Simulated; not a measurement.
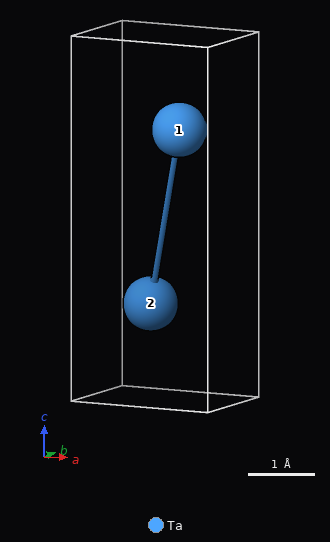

Figure 1. The structure (ball-and-stick view of the cell of the calculation, seen at an oblique angle; atoms are numbered from 1 in the order of the input).

Single-point calculation of Ta

Ta (P6₃/mmc, 2 atoms in the cell), computed with DFT PBE, scalar-relativistic, plane waves, PAW, no spin polarisation.

The structure derives from a Materials Project entry. It belongs to a series of runs on one base structure; here: a random strain, with a shift of the atoms where the space group lets them move. Figures and captions count atoms from 1; the log counts them from 0 in places.

The program's output:
```
Engine: dft, aarch64-unknown-linux-gnu
Pseudopotentials: kind: paw
Pseudopotential: Ta, paw, valence charge 13, recommended cutoff 420 eV (normal), Ta.paw
Functional definition: PBE
  parameter kappa = 0.804
  parameter beta = 0.06672455060314922
  exchange = pbe_x(kappa = kappa, mu = beta*pi^2/3)
  correlation = pbe_c(beta = beta)
Crystal: 2 atoms, lattice volume = 41.895 Å³
Basis set: ecut = 420 eV, 811 PW (Γ), exchange–correlation on 40×40×80 points (8 copies of the dense FFT grid, shifted against one another)
Bands: 17, of which v1, the nominal top of the filled ones, is band 13 counted from 1 (12 counted from 0)
Symmetry: 24 space group operations
Space group: P63/mmc (ITA 194), of the structure as read, at distance tolerance 3.5e-5 Å
k-points: 185 of 2592
Non-local potential: Ta, projectors of the file, l = 0: 3, l = 1: 2, l = 2: 2, l = 3: 1
PAW form: soft (Blöchl's): semilocal exchange-correlation on the pseudo side does not see the compensation charge
PAW one-centre angular grid: Ta, 590 points (default); XC on 64 Gauss nodes
Initial density: superposition of atomic densities (neutral atoms: chi_scale 0, normalization atom), corrected by the library's trained network
Initial wavefunctions: pseudopotential atomic-orbital guess
Functional: x = pbe(κ = 0.804, μ = 0.2195149727645171), c = pbe(β = 0.06672455060314922)
SCF iter   1: F=—  HF=-19863.660927 eV  |F-HF|=—  |Δ(HF+E_count)|=         —  Δρ=5.10e-3  dr2=1.02e-2  ethr=1.77e-3  ⟨swp⟩=5.0  Hψ=14282  notcnv=0
preconditioner: auto → Kerker (q_TF=auto, 2.520 Å⁻¹)  [metal: Δε(μ)=0.005 eV  Ē_g=4.124 eV  σ=0.100 eV  W_gap=0.03  n_scr=10 (ndim 8)  ℏωp=18.1 eV  f_vac=0.000  D(μ)=3.20/eV (n_scr^D=36)]
SCF iter   2: F=—  HF=-19863.659909 eV  |F-HF|=—  |Δ(HF+E_count)|=   1.02e-3  Δρ=3.18e-3  dr2=4.38e-3  ethr=3.92e-5  ⟨swp⟩=1.4  Hψ=4850  notcnv=0
SCF iter   3: F=—  HF=-19863.658970 eV  |F-HF|=—  |Δ(HF+E_count)|=   9.39e-4  Δρ=4.63e-4  dr2=5.45e-5  ethr=1.68e-5  ⟨swp⟩=2.0  Hψ=3981  notcnv=0
SCF iter   4: F=—  HF=-19863.658969 eV  |F-HF|=—  |Δ(HF+E_count)|=   1.68e-6  Δρ=9.42e-5  dr2=2.80e-6  ethr=2.10e-7  ⟨swp⟩=2.3  Hψ=5605  notcnv=0
SCF iter   5: F=—  HF=-19863.658969 eV  |F-HF|=—  |Δ(HF+E_count)|=   2.21e-7  Δρ=2.61e-5  dr2=1.28e-7  ethr=1.08e-8  ⟨swp⟩=2.6  Hψ=4395  notcnv=0
SCF iter   6: F=-19863.658969 eV  HF=-19863.658969 eV  |F-HF|=1.24e-10  |Δ(HF+E_count)|=   2.28e-9  Δρ=3.23e-6  dr2=2.60e-9  ethr=3.85e-10  ⟨swp⟩=8.2  Hψ=18192  notcnv=0
SCF 1 converged in 6 iterations: F = -19863.658969 eV  dr2 = 2.60e-9
  greatest PAW one-centre occupation: 0.999 electrons in one spin orbital (limit 2), on the Ta atom at site 1 (counted from 0), in its partial waves of l = 0
```

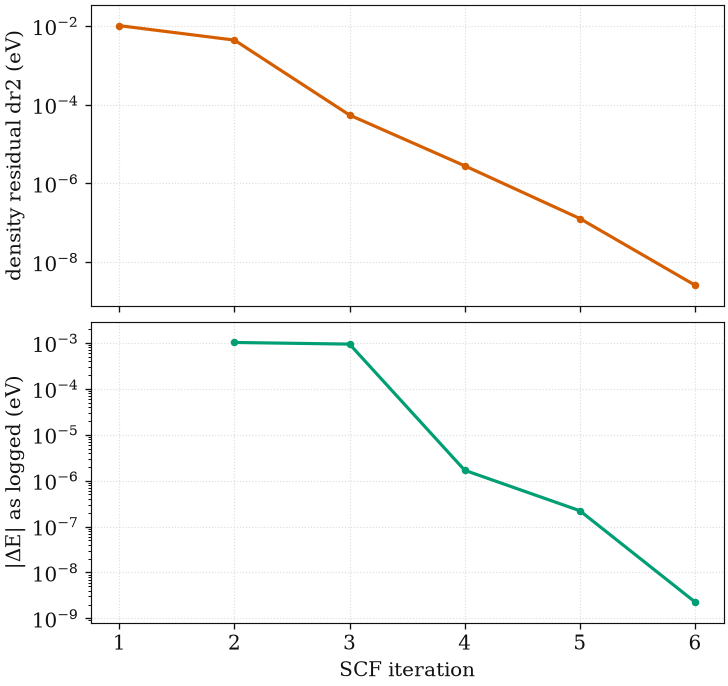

Figure 2. Convergence of the self-consistent field: density residual dr2 and size of the energy change against the SCF iteration. The residual falls at every step.

```
SCF converged after 6 iterations
Free energy (F): -19863.658969 eV
Harris-Foulkes:  -19863.658969 eV  (|F-HF|=1.24e-10)
Internal energy: -19863.642638 eV  (E = F + TS)
E sigma→0 (E₀):  -19863.650804 eV
Entropy (-TS):   -0.016330 eV (-8.165 meV/atom)
Fermi energy:    16.016686 eV
--- Per-component energies (eV) ---
  E_band       = -286.815547
  E_kinetic    = 723.503446
  E_local      = -1286.282458  (includes V_loc(G=0)·N_el)
  E_nonlocal   = 27.629488
  E_hartree    = 438.021135
  E_xc         = -433.562981
  E_vxc        = -403.622649  (∫ρ·V_xc dr)
  E_paw        = -16791.869385  (= ΣΔE_a)
  E_vpaw       = -224.085175  (= ΣTr[D̂ρ^β])
  E_aug_tail   = 0.000299  (compensation charges beyond the density's cutoff)
  E_ewald      = -2541.082183
  E_smearing   = -0.016330  (= −TS)
  E_closure    = -0.000000  (closes the sum)
  Σ components = -19863.658969   (vs F -19863.658969, Δ=0.00e0)
--- Forces (eV/Å), atoms counted from 1 ---
  atom   1  Ta    -0.00000000     0.00000000     0.00000000
  atom   2  Ta     0.00000000     0.00000000     0.00000000
  max |Σ_I F_I| component: 0.00e0 eV/Å
--- Stress (GPa, compression-positive) ---
      -13.297786      -0.000000      -0.000000
        0.000000     -13.297786       0.000000
       -0.000000       0.000000     -20.902477
  P = ⅓ Tr σ = -15.8327 GPa (-158.327 kbar)
--- Band table (eV; the first three rows and the last of 185) ---
  k-point 0: bands = ["-51.7752", "-51.7494", "-18.5305", "-18.0702", "-17.7974", "-17.7974", "-17.7580", "-17.7580", "8.3526", "11.3035", "15.1265", "15.3264", "16.7290", "16.7290", "17.1019", "17.1019", "19.1300"]
  k-point 1: bands = ["-51.7742", "-51.7504", "-18.5136", "-18.0884", "-17.7959", "-17.7959", "-17.7595", "-17.7595", "8.4601", "11.2103", "15.0823", "15.1908", "16.7244", "16.7244", "17.0708", "17.0708", "19.2118"]
  k-point 2: bands = ["-51.7714", "-51.7532", "-18.4652", "-18.1398", "-17.7917", "-17.7917", "-17.7638", "-17.7638", "8.7716", "10.9181", "14.9246", "14.9667", "16.7221", "16.7221", "16.9903", "16.9903", "19.4340"]
  k-point 184: bands = ["-51.6867", "-51.6867", "-18.4196", "-18.4196", "-18.3731", "-18.3731", "-18.1137", "-18.1137", "14.0888", "14.0888", "14.4240", "14.4240", "15.4338", "15.4338", "17.2521", "17.2521", "20.5369"]
--- Löwdin populations: 2 sites ---
  site symbol       q [e]
     0     Ta     12.8888
     1     Ta     12.8888
  spilling = 0.008556 (of n_electrons = 26.000000)
```

File populations.tsv:
```
# site	symbol	l	j	q
# orbitals = lowdin
# n_electrons = 26.000000
# spilling = 0.008556
0	Ta	0_5S	-	1.962930
0	Ta	0_6S	-	0.913607
0	Ta	1_5P	-	5.984813
0	Ta	2_5D	-	4.027423
1	Ta	0_5S	-	1.962930
1	Ta	0_6S	-	0.913607
1	Ta	1_5P	-	5.984813
1	Ta	2_5D	-	4.027423
```

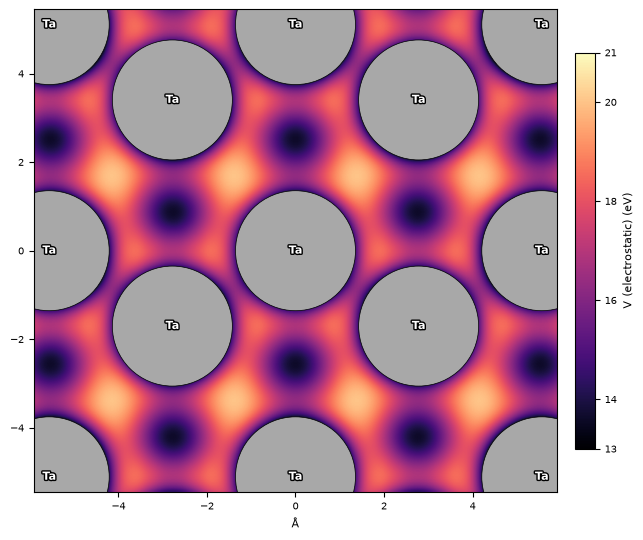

Figure 3. Electrostatic potential energy of an electron on the (110) plane of the conventional cell. Grey discs, where drawn, cover atomic cores. Atoms in the plane: Ta. Outside the cores the potential energy rises away from the atoms and is highest about 2.2 Å from the nearest atoms; outside the discs it spans about 6 eV, and its zero is arbitrary. Core electrons are frozen (PAW), so the fields are smoothed inside the atomic spheres.

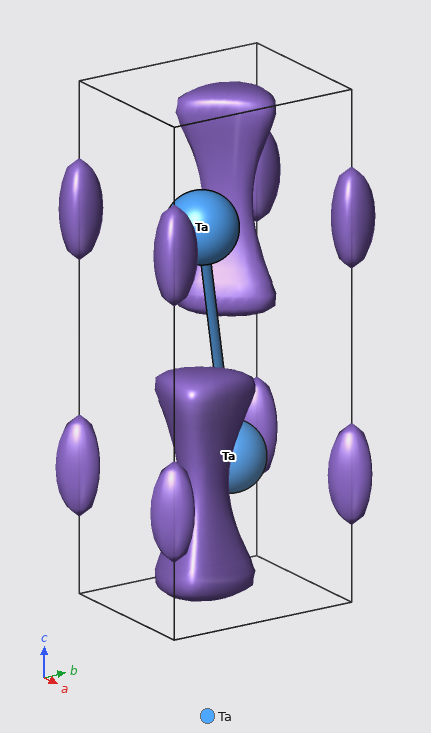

Figure 4. Isosurface of the electron localisation function at 0.5 (purple), seen slightly off an axis. Only the valence region is drawn (cores and ρ < 0.01 e/Å³ removed). Sticks mark near contacts. The outline is the cell set on symmetry axes. Values along the shortest contacts: Ta–Ta (2.95 Å): the ELF is about 0.35 at the midpoint (metallic bonding. Ta–Ta (3.26 Å): the ELF is about 0.35 at the midpoint, as expected for nearly free electrons, as in a simple metal.

The run was set up as follows.

Input:
```yaml
crystal:
  lattice:
    - [2.9489533048, 0.0, 0.0]
    - [-1.4744766524, 2.5538684765, 0.0]
    - [0.0, 0.0, 5.5627855295]
  atoms:
    - { symbol: Ta, position: [0.66666667, 0.33333333, 0.75] }
    - { symbol: Ta, position: [0.33333333, 0.66666667, 0.25] }
basis:
  ecutwfc: 420
kpoints:
  mp_grid: { grid: [18, 18, 8] }
hamiltonian:
  xc: pbe
scf:
  occupations: { method: gaussian, width: 0.1 }
output:
  forces: true
  stress: true
  eigenvalues: true
  populations: true
  write_density: true
  write_potential: true
  elf: true
  volumetric_format: npy
```

Launched with:
```bash
dft run input.yaml --threads 1 --pin off --max-ram 1331MiB --backend cpu --events-out ev --progress --plain --runs-dir out
```

Summary:

- outcome: converged
- space group (tolerance 0.01 Å): P6₃/mmc (194)
- electrons treated: 26
- free energy: −19863.6590 eV
- Fermi energy: 16.017 eV
- gap on the k-point mesh: none (metallic)
- pressure: −15.83 GPa
- largest force (length of the vector): under 0.001 eV/Å
- hardware: 1 thread of an Arm (aarch64) CPU, shared host
- wall time: 7.6 s
- peak memory: 0.36 GiB

Notes:

Spin–orbit coupling is left out, which matters for Ta. The cell is under a tension of 15.8 GPa at this level, so it is not at its equilibrium volume.
